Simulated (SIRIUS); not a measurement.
**A series of single points on C**

System: C (4 atoms in the cell).
Method: Kohn-Sham DFT of a periodic cell, PBE, dojo-sr-pbe-0.4.1-standard, no spin polarisation (SIRIUS 7.10.0).

The 7 runs differ only in the geometry, by an even scaling of the cell at fixed fractional positions. The structure derives from an entry of the Crystallography Open Database.

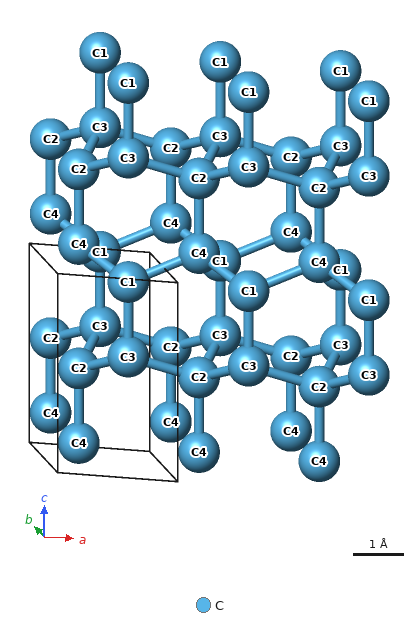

Figure 1. The structure of run 4 (ball-and-stick view of the cell of the calculation, repeated 3 × 2 × 2, seen slightly off an axis; atoms are numbered from 1 in the order of the input). An atom can appear more than once, as a periodic image.

## Input of run 4
```
{
  "control": {
    "processing_unit": "cpu",
    "verbosity": 2,
    "num_bands_to_print": 15,
    "print_forces": true,
    "print_stress": true
  },
  "parameters": {
    "electronic_structure_method": "pseudopotential",
    "xc_functionals": ["XC_GGA_X_PBE", "XC_GGA_C_PBE"],
    "gk_cutoff": 9.1,
    "pw_cutoff": 18.2,
    "ngridk": [12, 12, 7],
    "shiftk": [0, 0, 0],
    "smearing": "fermi_dirac",
    "smearing_width": 0.0018374661,
    "num_bands": 15,
    "num_mag_dims": 0,
    "num_dft_iter": 100,
    "energy_tol": 1e-08,
    "density_tol": 1e-06
  },
  "iterative_solver": {
    "type": "davidson",
    "min_tolerance": 1e-09,
    "tolerance_scale": [0.1, 0.25]
  },
  "mixer": {
    "type": "anderson",
    "beta": 0.7,
    "max_history": 8
  },
  "settings": {
    "tol_ne": 1e-10,
    "pseudo_grid_cutoff": 6.5
  },
  "unit_cell": {
    "lattice_vectors": [
      [4.766078258919, 0.0, 0.0],
      [-2.383039129459, 4.127544848677, 0.0],
      [0.0, 0.0, 7.783026016884]
    ],
    "atom_coordinate_units": "lattice",
    "atom_types": ["C"],
    "atom_files": {
      "C": "C.json"
    },
    "atoms": {
      "C": [
        [0.6666666667, 0.3333333333, 0.9375],
        [0.3333333333, 0.6666666667, 0.4375],
        [0.6666666667, 0.3333333333, 0.5625],
        [0.3333333333, 0.6666666667, 0.0625]
      ]
    }
  }
}
```

Command:
```bash
upf_to_json C.upf
OMP_NUM_THREADS=1 sirius.scf --input=sirius.json --output=out.json --task=0
```

Run 5 differs from it as follows:
```diff
-      [4.766078258919, 0.0, 0.0],
-      [-2.383039129459, 4.127544848677, 0.0],
-      [0.0, 0.0, 7.783026016884]
+      [4.797642611003, 0.0, 0.0],
+      [-2.398821305502, 4.154880379388, 0.0],
+      [0.0, 0.0, 7.834570737703]
```

## Results, with one run withheld

```csv
run,volume per atom (Å³),"free energy per atom, from the lowest run given (meV)",pressure (GPa),gap on the mesh (eV)
1,5.332,38.79,34.26,3.23
2,5.445,18.46,22.98,3.30
3,5.559,5.76,12.71,3.37
4,5.672,0.00,3.36,3.43
5,5.786,?,?,?
6,5.899,6.88,−12.91,3.55
7,6.012,18.43,−19.97,3.61
```

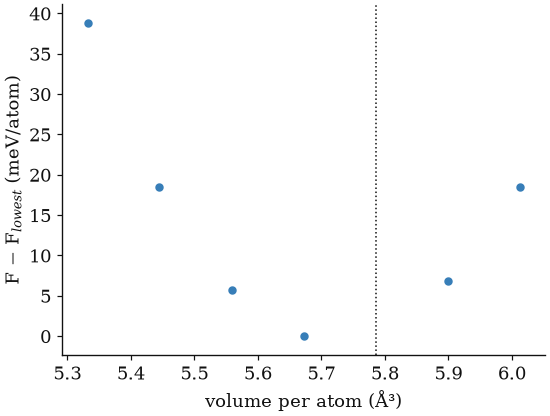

Figure 2. Free energy per atom of the runs given; the dotted line marks run 5.

Fit the runs given and predict run 5.

A cubic polynomial in V^(−2/3) (the Birch–Murnaghan form), fitted to the 6 runs given, misses them by at most 0.04 meV per atom. With x = V^(−2/3) − 0.31543 Å⁻², it reads F = 0.78237 + 955.24 x + 1.773e+05 x² − 76509 x³ (meV per atom). At run 5 it gives 0.58 meV per atom, and the run itself gives 0.56. The slope of the fit gives a pressure −dF/dV of −5.03 GPa there, and the run prints −5.15 GPa. The two needn't agree exactly: the fit is approximate, and the printed stress carries an error of its own. The fit has its minimum at 5.718 Å³ per atom, where V d²F/dV² gives 433 GPa. Cell shape and fractional positions are held, so this is the stiffness under even scaling; the relaxed bulk modulus wasn't computed. The gap on the mesh goes, without turning, from 3.23 eV in run 1 to 3.61 eV in run 7; run 5 has 3.50 eV. These are gaps of this functional on this mesh, which can miss the band edges; they aren't the measured gap.

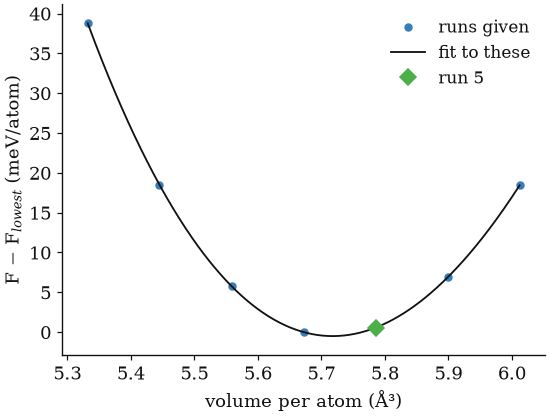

Figure 3. The fit and the withheld run.

## Some lines of the output (run 5)
```
[...]
[find] Total energy                   :     -24.07077997 (Ha),     -48.14155994 (Ry)
[find] Free energy (E-TS)             :     -24.07077997 (Ha),     -48.14155994 (Ry)
[find] band gap (eV)                  :       3.49458792
[find] Efermi                         :       0.56597417
[find] Total energy                   :     -24.07077999 (Ha),     -48.14155998 (Ry)
[find] Free energy (E-TS)             :     -24.07077999 (Ha),     -48.14155998 (Ry)
[find] band gap (eV)                  :       3.49488325
[find] Efermi                         :       0.56595832
[find] band gap (eV)                  :       3.49495910
[find] Efermi                         :       0.56595582
[find] band gap (eV)                  :       3.49511630
[find] Efermi                         :       0.56595146
[find] band gap (eV)                  :       3.49515620
[find] Efermi                         :       0.56594980
```

Run times: 7 timed runs behind this (PBE single point; inputs of 4 atoms) needed 32 to 43 s of wall time each (median 39 s), on one thread of Arm Neoverse V1. The hosts were shared with other jobs, which can slow a run.
